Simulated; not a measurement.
## Geometry relaxation, with input and output: RuP2 (part 1 of 2)

RuP2 (6 atoms in the cell), computed with DFT, PBE, plane waves, PAW, no spin polarisation.

The structure derives from an entry of the Crystallography Open Database. Figures and captions count atoms from 1; the log counts them from 0 in places.

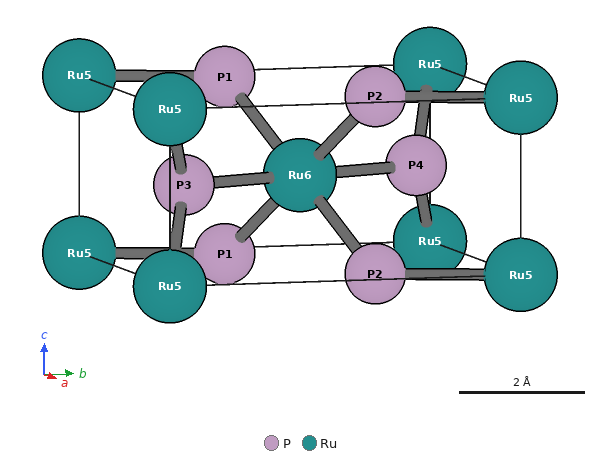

Figure 1. The structure as given in the input (ball-and-stick view of the cell of the calculation, seen slightly off an axis; atoms are numbered from 1 in the order of the input). Near neighbours in the crystal (not all of them lie inside the picture): P has 1 P at 2.23 Å and 3 Ru at 2.35 to 2.37 Å; Ru has 6 P at 2.35 to 2.37 Å.

## The input
```yaml
crystal:
  lattice:
    - [5.1169, 0.0, 0.0]
    - [0.0, 5.8915, 0.0]
    - [0.0, 0.0, 2.8709]
  atoms:
    - { symbol: P, position: [0.1617, 0.3727, 0.0] }
    - { symbol: P, position: [0.8383, 0.6273, 0.0] }
    - { symbol: P, position: [0.6617, 0.1273, 0.5] }
    - { symbol: P, position: [0.3383, 0.8727, 0.5] }
    - { symbol: Ru, position: [0.0, 0.0, 0.0] }
    - { symbol: Ru, position: [0.5, 0.5, 0.5] }
basis:
  ecutwfc: 420
kpoints:
  mp_grid: { grid: [4, 4, 6] }
hamiltonian:
  xc: pbe
scf:
  occupations: { method: gaussian, width: 0.02 }
output:
  forces: true
  stress: true
  eigenvalues: true
  write_density: true
  write_potential: true
  elf: true
  volumetric_format: npy
relax:
  adjacent_minimum: "off"
  f_tol: 0.005
  max_steps: 80
  cell: { stress_tol: 0.05 }
```

Hardware: 1 thread of Intel Xeon @ 2.50GHz (Skylake/Cascade Lake), 189 GiB of memory available, shared host.

Launch command:
```bash
dft run input.yaml --threads 1 --pin off --max-ram 2560MiB --backend cpu --events-out ev --progress --plain --runs-dir out
```

## Output
```
Engine: dft, x86_64-unknown-linux-gnu
Pseudopotentials: kind: paw
Pseudopotential: P, paw, valence charge 5, recommended cutoff 420 eV (normal), P.paw
Pseudopotential: Ru, paw, valence charge 16, recommended cutoff 420 eV (normal), Ru.paw
Functional definition: PBE
  parameter kappa = 0.804
  parameter beta = 0.06672455060314922
  exchange = pbe_x(kappa = kappa, mu = beta*pi^2/3)
  correlation = pbe_c(beta = beta)
Crystal: 6 atoms, lattice volume = 86.547 Å³
Basis set: ecut = 420 eV, 1671 PW (Γ), exchange–correlation on 72×80×40 points (8 copies of the dense FFT grid, shifted against one another)
Bands: 32, of which v1, the nominal top of the filled ones, is band 26 counted from 1 (25 counted from 0)
Symmetry: 8 space group operations
Space group: Pnnm (ITA 58), of the structure as read, at distance tolerance 4.4e-5 Å
k-points: 36 of 96
Non-local potential: P, projectors of the file, l = 0: 2, l = 1: 2, l = 2: 2
Non-local potential: Ru, projectors of the file, l = 0: 3, l = 1: 2, l = 2: 2, l = 3: 1
PAW form: soft (Blöchl's): semilocal exchange-correlation on the pseudo side does not see the compensation charge
PAW one-centre angular grid: P, 110 points (default); XC on 64 Gauss nodes
PAW one-centre angular grid: Ru, 590 points (default); XC on 64 Gauss nodes
Initial density: superposition of atomic densities (neutral atoms: chi_scale 0, normalization atom), corrected by the library's trained network
Initial wavefunctions: pseudopotential atomic-orbital guess
Functional: x = pbe(κ = 0.804, μ = 0.2195149727645171), c = pbe(β = 0.06672455060314922)
SCF iter   1: F=—  HF=-14783.853603 eV  |F-HF|=—  |Δ(HF+E_count)|=         —  Δρ=5.16e-3  dr2=2.01e-2  ethr=1.77e-3  ⟨swp⟩=7.8  Hψ=5502  notcnv=0
preconditioner: auto → Resta (q_TF=auto, 2.506 Å⁻¹)  ε∞=10.7  [insulator: Δε(μ)=0.560 eV  Ē_g=7.706 eV  σ=0.020 eV  W_gap=1.00  n_scr=22 (ndim 8)  ℏωp=23.9 eV  f_vac=0.000  D(μ)=0.00/eV (n_scr^D=0)  ε∞_Penn≈10.7]
SCF iter   2: F=—  HF=-14783.851513 eV  |F-HF|=—  |Δ(HF+E_count)|=   2.09e-3  Δρ=2.36e-3  dr2=3.23e-3  ethr=3.86e-5  ⟨swp⟩=2.2  Hψ=1950  notcnv=0  defer=60
SCF iter   3: F=—  HF=-14783.851308 eV  |F-HF|=—  |Δ(HF+E_count)|=   2.05e-4  Δρ=4.45e-4  dr2=1.27e-4  ethr=6.21e-6  ⟨swp⟩=2.4  Hψ=1947  notcnv=0  defer=60
SCF iter   4: F=—  HF=-14783.851335 eV  |F-HF|=—  |Δ(HF+E_count)|=   2.70e-5  Δρ=9.43e-5  dr2=7.22e-6  ethr=2.45e-7  ⟨swp⟩=2.4  Hψ=1758  notcnv=0  defer=60
SCF iter   5: F=—  HF=-14783.851385 eV  |F-HF|=—  |Δ(HF+E_count)|=   5.03e-5  Δρ=2.08e-5  dr2=2.90e-7  ethr=1.39e-8  ⟨swp⟩=2.3  Hψ=1674  notcnv=0  defer=60
SCF iter   6: F=-14783.851385 eV  HF=-14783.851385 eV  |F-HF|=2.78e-9  |Δ(HF+E_count)|=   1.21e-7  Δρ=3.27e-6  dr2=6.39e-9  ethr=1.92e-10  ⟨swp⟩=12.2  Hψ=8008  notcnv=0
SCF 1 converged in 6 iterations: F = -14783.851385 eV  dr2 = 6.39e-9
  greatest PAW one-centre occupation: 0.998 electrons in one spin orbital (limit 2), on the Ru atom at site 5 (counted from 0), in its partial waves of l = 0
relax step   1: F+E_penalty+E_count = -14783.85138538 eV  Δ(F+E_penalty+E_count) = +0.000e0 eV  max|allowed force component| = 4.490e-2 eV/Å  Δτ_max = 0.0000 Å  P = +3.826 GPa  Ω = 86.547 Å³  (6 SCF iters, dr2 threshold 1.00e-7 eV, accepted)
Crystal: 6 atoms, lattice volume = 88.643 Å³
Basis set: ecut = 420 eV, 1711 PW (Γ), exchange–correlation on 72×80×40 points (8 copies of the dense FFT grid, shifted against one another)
Initial density: handed on by an earlier stage of this run
Initial wavefunctions: those handed on with the density
iter 1 solved again at ethr=5.55e-6 eV; its pass at ethr=3.10e-3 eV (dr2=2.89e-3 eV) is discarded
SCF iter   1: F=—  HF=-14783.868218 eV  |F-HF|=—  |Δ(HF+E_count)|=         —  Δρ=2.37e-3  dr2=3.05e-3  ethr=5.55e-6  ⟨swp⟩=2.1  Hψ=7225  notcnv=0
preconditioner: auto → Resta (q_TF=auto, 2.496 Å⁻¹)  ε∞=10.8  [insulator: Δε(μ)=0.554 eV  Ē_g=7.553 eV  σ=0.020 eV  W_gap=1.00  n_scr=26 (ndim 8)  ℏωp=23.7 eV  f_vac=0.000  D(μ)=0.00/eV (n_scr^D=0)  ε∞_Penn≈10.8]
SCF iter   2: F=—  HF=-14783.867728 eV  |F-HF|=—  |Δ(HF+E_count)|=   4.90e-4  Δρ=1.27e-3  dr2=1.00e-3  ethr=5.55e-6  ⟨swp⟩=1.0  Hψ=1152  notcnv=0
SCF iter   3: F=—  HF=-14783.867539 eV  |F-HF|=—  |Δ(HF+E_count)|=   1.89e-4  Δρ=1.92e-4  dr2=3.81e-5  ethr=1.93e-6  ⟨swp⟩=2.3  Hψ=1759  notcnv=0
SCF iter   4: F=—  HF=-14783.867559 eV  |F-HF|=—  |Δ(HF+E_count)|=   2.09e-5  Δρ=5.40e-5  dr2=3.15e-6  ethr=7.33e-8  ⟨swp⟩=2.3  Hψ=1866  notcnv=0
iter 5 did not close the SCF: its close was put off for the readings that it lacked (scf_convergence_deferred on its scf_iter line)
SCF iter   5: F=-14783.867560 eV  HF=-14783.867560 eV  |F-HF|=2.77e-8  |Δ(HF+E_count)|=   5.26e-7  Δρ=1.32e-5  dr2=1.21e-7  ethr=6.05e-9  ⟨swp⟩=2.7  Hψ=1797  notcnv=0
SCF iter   6: F=-14783.867560 eV  HF=-14783.867560 eV  |F-HF|=9.57e-10  |Δ(HF+E_count)|=   4.89e-8  Δρ=1.68e-6  dr2=2.06e-9  ethr=2.33e-10  ⟨swp⟩=6.9  Hψ=7316  notcnv=0
the search or the solves at the SCF's close seem to have found levels that the self-consistency loop had missed (the run counts 1). By its estimate they hold under 1e-12 electrons; where the run keeps them, the occupations were computed again with them
SCF 2 converged in 6 iterations: F = -14783.867560 eV  dr2 = 2.06e-9
relax step   2: F+E_penalty+E_count = -14783.86756003 eV  Δ(F+E_penalty+E_count) = -1.617e-2 eV  max|allowed force component| = 7.335e-2 eV/Å  Δτ_max = 0.0068 Å  P = -0.399 GPa  Ω = 88.643 Å³  energy of the carried Pulay correction = -6.534e-4 eV  (6 SCF iters, dr2 threshold 6.00e-7 eV, accepted)
Crystal: 6 atoms, lattice volume = 88.287 Å³
iter 1 solved again at ethr=1.00e-6 eV; its pass at ethr=3.10e-3 eV (dr2=5.20e-4 eV) is discarded
SCF iter   1: F=—  HF=-14783.872048 eV  |F-HF|=—  |Δ(HF+E_count)|=         —  Δρ=1.04e-3  dr2=7.34e-4  ethr=1.00e-6  ⟨swp⟩=3.0  Hψ=6640  notcnv=0
preconditioner: auto → Resta (q_TF=auto, 2.498 Å⁻¹)  ε∞=10.8  [insulator: Δε(μ)=0.579 eV  Ē_g=7.575 eV  σ=0.020 eV  W_gap=1.00  n_scr=26 (ndim 8)  ℏωp=23.7 eV  f_vac=0.000  D(μ)=0.00/eV (n_scr^D=0)  ε∞_Penn≈10.8]
SCF iter   2: F=—  HF=-14783.871917 eV  |F-HF|=—  |Δ(HF+E_count)|=   1.30e-4  Δρ=5.12e-4  dr2=1.97e-4  ethr=1.00e-6  ⟨swp⟩=1.2  Hψ=1238  notcnv=0
SCF iter   3: F=—  HF=-14783.871898 eV  |F-HF|=—  |Δ(HF+E_count)|=   1.93e-5  Δρ=7.15e-5  dr2=4.71e-6  ethr=3.79e-7  ⟨swp⟩=2.9  Hψ=2055  notcnv=0
iter 4 did not close the SCF: its close was put off for the readings that it lacked (scf_convergence_deferred on its scf_iter line)
SCF iter   4: F=-14783.871898 eV  HF=-14783.871898 eV  |F-HF|=1.35e-8  |Δ(HF+E_count)|=   3.20e-7  Δρ=1.70e-5  dr2=2.62e-7  ethr=9.06e-9  ⟨swp⟩=2.4  Hψ=1902  notcnv=0
iter 5 did not close the SCF: its close was put off for the readings that it lacked (scf_convergence_deferred on its scf_iter line)
SCF iter   5: F=-14783.871898 eV  HF=-14783.871898 eV  |F-HF|=2.71e-9  |Δ(HF+E_count)|=   4.12e-8  Δρ=3.88e-6  dr2=1.34e-8  ethr=5.05e-10  ⟨swp⟩=2.5  Hψ=1948  notcnv=0
SCF iter   6: F=-14783.871898 eV  HF=-14783.871898 eV  |F-HF|=1.27e-11  |Δ(HF+E_count)|=   5.13e-9  Δρ=7.89e-7  dr2=3.96e-10  ethr=2.57e-11  ⟨swp⟩=5.7  Hψ=6555  notcnv=0
SCF 3 converged in 6 iterations: F = -14783.871898 eV  dr2 = 3.96e-10
relax step   3: F+E_penalty+E_count = -14783.87189784 eV  Δ(F+E_penalty+E_count) = -4.338e-3 eV  max|allowed force component| = 3.455e-2 eV/Å  Δτ_max = 0.0050 Å  P = +0.054 GPa  Ω = 88.287 Å³  energy of the carried Pulay correction = -5.436e-4 eV  (6 SCF iters, dr2 threshold 6.00e-7 eV, accepted)
Crystal: 6 atoms, lattice volume = 88.264 Å³
iter 1 solved again at ethr=5.54e-8 eV; its pass at ethr=3.10e-3 eV (dr2=2.88e-5 eV) is discarded
SCF iter   1: F=—  HF=-14783.872118 eV  |F-HF|=—  |Δ(HF+E_count)|=         —  Δρ=1.83e-4  dr2=3.11e-5  ethr=5.54e-8  ⟨swp⟩=3.1  Hψ=6153  notcnv=0
preconditioner: auto → Resta (q_TF=auto, 2.498 Å⁻¹)  ε∞=10.8  [insulator: Δε(μ)=0.579 eV  Ē_g=7.576 eV  σ=0.020 eV  W_gap=1.00  n_scr=26 (ndim 8)  ℏωp=23.7 eV  f_vac=0.000  D(μ)=0.00/eV (n_scr^D=0)  ε∞_Penn≈10.8]
SCF iter   2: F=—  HF=-14783.872143 eV  |F-HF|=—  |Δ(HF+E_count)|=   2.45e-5  Δρ=9.28e-5  dr2=8.35e-6  ethr=5.54e-8  ⟨swp⟩=1.0  Hψ=1178  notcnv=0
iter 3 did not close the SCF: its close was put off for the readings that it lacked (scf_convergence_deferred on its scf_iter line)
SCF iter   3: F=-14783.872141 eV  HF=-14783.872141 eV  |F-HF|=1.19e-7  |Δ(HF+E_count)|=   1.84e-6  Δρ=1.24e-5  dr2=2.16e-7  ethr=1.61e-8  ⟨swp⟩=2.5  Hψ=1781  notcnv=0
iter 4 did not close the SCF: its close was put off for the readings that it lacked (scf_convergence_deferred on its scf_iter line)
SCF iter   4: F=-14783.872141 eV  HF=-14783.872141 eV  |F-HF|=9.22e-10  |Δ(HF+E_count)|=   3.38e-8  Δρ=3.70e-6  dr2=1.07e-8  ethr=4.15e-10  ⟨swp⟩=2.4  Hψ=1809  notcnv=0
iter 5 did not close the SCF: its close was put off for the readings that it lacked (scf_convergence_deferred on its scf_iter line)
SCF iter   5: F=-14783.872141 eV  HF=-14783.872141 eV  |F-HF|=8.55e-11  |Δ(HF+E_count)|=  1.13e-10  Δρ=7.16e-7  dr2=3.96e-10  ethr=2.06e-11  ⟨swp⟩=2.4  Hψ=2009  notcnv=0
SCF iter   6: F=-14783.872141 eV  HF=-14783.872141 eV  |F-HF|=7.28e-12  |Δ(HF+E_count)|=  1.07e-10  Δρ=1.18e-7  dr2=1.06e-11  ethr=1.00e-12  ⟨swp⟩=5.2  Hψ=6380  notcnv=0
SCF 4 converged in 6 iterations: F = -14783.872141 eV  dr2 = 1.06e-11
  greatest PAW one-centre occupation: 0.998 electrons in one spin orbital (limit 2), on the Ru atom at site 4 (counted from 0), in its partial waves of l = 0
relax step   4: F+E_penalty+E_count = -14783.87214095 eV  Δ(F+E_penalty+E_count) = -2.431e-4 eV  max|allowed force component| = 2.454e-2 eV/Å  Δτ_max = 0.0005 Å  P = +0.070 GPa  Ω = 88.264 Å³  energy of the carried Pulay correction = -5.365e-4 eV  (6 SCF iters, dr2 threshold 3.21e-7 eV, accepted)
Crystal: 6 atoms, lattice volume = 88.300 Å³
iter 1 solved again at ethr=5.34e-8 eV; its pass at ethr=3.10e-3 eV (dr2=2.78e-5 eV) is discarded
SCF iter   1: F=—  HF=-14783.872230 eV  |F-HF|=—  |Δ(HF+E_count)|=         —  Δρ=2.18e-4  dr2=2.98e-5  ethr=5.34e-8  ⟨swp⟩=2.2  Hψ=5760  notcnv=0
preconditioner: auto → Resta (q_TF=auto, 2.498 Å⁻¹)  ε∞=10.8  [insulator: Δε(μ)=0.587 eV  Ē_g=7.574 eV  σ=0.020 eV  W_gap=1.00  n_scr=26 (ndim 8)  ℏωp=23.7 eV  f_vac=0.000  D(μ)=0.00/eV (n_scr^D=0)  ε∞_Penn≈10.8]
SCF iter   2: F=—  HF=-14783.872256 eV  |F-HF|=—  |Δ(HF+E_count)|=   2.53e-5  Δρ=1.16e-4  dr2=7.47e-6  ethr=5.34e-8  ⟨swp⟩=1.0  Hψ=1152  notcnv=0
SCF iter   3: F=—  HF=-14783.872255 eV  |F-HF|=—  |Δ(HF+E_count)|=   9.72e-7  Δρ=1.61e-5  dr2=2.83e-7  ethr=1.44e-8  ⟨swp⟩=2.4  Hψ=1743  notcnv=0
iter 4 did not close the SCF: its close was put off for the readings that it lacked (scf_convergence_deferred on its scf_iter line)
SCF iter   4: F=-14783.872255 eV  HF=-14783.872255 eV  |F-HF|=7.64e-11  |Δ(HF+E_count)|=   3.21e-8  Δρ=3.80e-6  dr2=8.58e-9  ethr=5.45e-10  ⟨swp⟩=2.4  Hψ=1685  notcnv=0
iter 5 did not close the SCF: its close was put off for the readings that it lacked (scf_convergence_deferred on its scf_iter line)
SCF iter   5: F=-14783.872255 eV  HF=-14783.872255 eV  |F-HF|=7.82e-11  |Δ(HF+E_count)|=   1.10e-9  Δρ=6.80e-7  dr2=4.61e-10  ethr=1.65e-11  ⟨swp⟩=2.0  Hψ=2070  notcnv=0
SCF iter   6: F=-14783.872255 eV  HF=-14783.872255 eV  |F-HF|=5.46e-12  |Δ(HF+E_count)|=  9.28e-11  Δρ=1.70e-7  dr2=3.51e-11  ethr=1.00e-12  ⟨swp⟩=5.5  Hψ=6475  notcnv=0
SCF 5 converged in 6 iterations: F = -14783.872255 eV  dr2 = 3.51e-11
relax step   5: F+E_penalty+E_count = -14783.87225463 eV  Δ(F+E_penalty+E_count) = -1.137e-4 eV  max|allowed force component| = 3.457e-3 eV/Å  Δτ_max = 0.0019 Å  P = +0.002 GPa  Ω = 88.300 Å³  energy of the carried Pulay correction = -5.478e-4 eV  (6 SCF iters, accepted)
Initial wavefunctions: pseudopotential atomic-orbital guess (no wavefunctions were taken with the density)
iter 1 solved again at ethr=1.42e-7 eV; its pass at ethr=3.10e-3 eV (dr2=7.39e-5 eV) is discarded
SCF iter   1: F=—  HF=-14783.872755 eV  |F-HF|=—  |Δ(HF+E_count)|=         —  Δρ=4.65e-5  dr2=2.23e-7  ethr=1.42e-7  ⟨swp⟩=3.1  Hψ=8862  notcnv=0
SCF iter   2: F=—  HF=-14783.872786 eV  |F-HF|=—  |Δ(HF+E_count)|=   3.14e-5  Δρ=2.41e-5  dr2=5.53e-8  ethr=4.30e-10  ⟨swp⟩=2.1  Hψ=1839  notcnv=0
SCF iter   3: F=—  HF=-14783.872787 eV  |F-HF|=—  |Δ(HF+E_count)|=   7.30e-7  Δρ=1.47e-6  dr2=2.69e-10  ethr=1.06e-10  ⟨swp⟩=2.7  Hψ=2027  notcnv=0
iter 4 did not close the SCF: its close was put off for the readings that it lacked (scf_convergence_deferred on its scf_iter line)
SCF iter   4: F=-14783.872787 eV  HF=-14783.872787 eV  |F-HF|=1.82e-12  |Δ(HF+E_count)|=   1.81e-9  Δρ=2.47e-7  dr2=2.48e-11  ethr=1.00e-12  ⟨swp⟩=2.2  Hψ=2031  notcnv=0
iter 5 did not close the SCF: its close was put off for the readings that it lacked (scf_convergence_deferred on its scf_iter line)
SCF iter   5: F=-14783.872787 eV  HF=-14783.872787 eV  |F-HF|=0.00e0  |Δ(HF+E_count)|=  1.27e-11  Δρ=4.41e-8  dr2=6.79e-13  ethr=1.00e-12  ⟨swp⟩=1.0  Hψ=1152  notcnv=0
iter 6 did not close the SCF: its close was put off for the readings that it lacked (scf_convergence_deferred on its scf_iter line)
SCF iter   6: F=-14783.872787 eV  HF=-14783.872787 eV  |F-HF|=3.64e-12  |Δ(HF+E_count)|=  1.82e-12  Δρ=8.36e-9  dr2=5.93e-14  ethr=1.00e-12  ⟨swp⟩=1.0  Hψ=1152  notcnv=0
iter 7 did not close the SCF: its close was put off for the readings that it lacked (scf_convergence_deferred on its scf_iter line)
SCF iter   7: F=-14783.872787 eV  HF=-14783.872787 eV  |F-HF|=0.00e0  |Δ(HF+E_count)|=    0.00e0  Δρ=2.29e-9  dr2=4.40e-15  ethr=1.00e-12  ⟨swp⟩=1.0  Hψ=1152  notcnv=0
SCF iter   8: F=-14783.872787 eV  HF=-14783.872787 eV  |F-HF|=3.64e-12  |Δ(HF+E_count)|=  1.82e-12  Δρ=4.06e-10  dr2=9.91e-17  ethr=1.00e-12  ⟨swp⟩=2.8  Hψ=3697  notcnv=0
SCF 6 converged in 8 iterations: F = -14783.872787 eV  dr2 = 9.91e-17
relax step   6: F+E_penalty+E_count = -14783.87278684 eV  Δ(F+E_penalty+E_count) = -5.322e-4 eV  max|allowed force component| = 3.490e-3 eV/Å  Δτ_max = 0.0000 Å  P = +0.004 GPa  Ω = 88.300 Å³  stress off target by 1.83e-2 GPa  SCF on the basis re-selected at this cell (its energy is not comparable with the rows above)  (8 SCF iters)
```
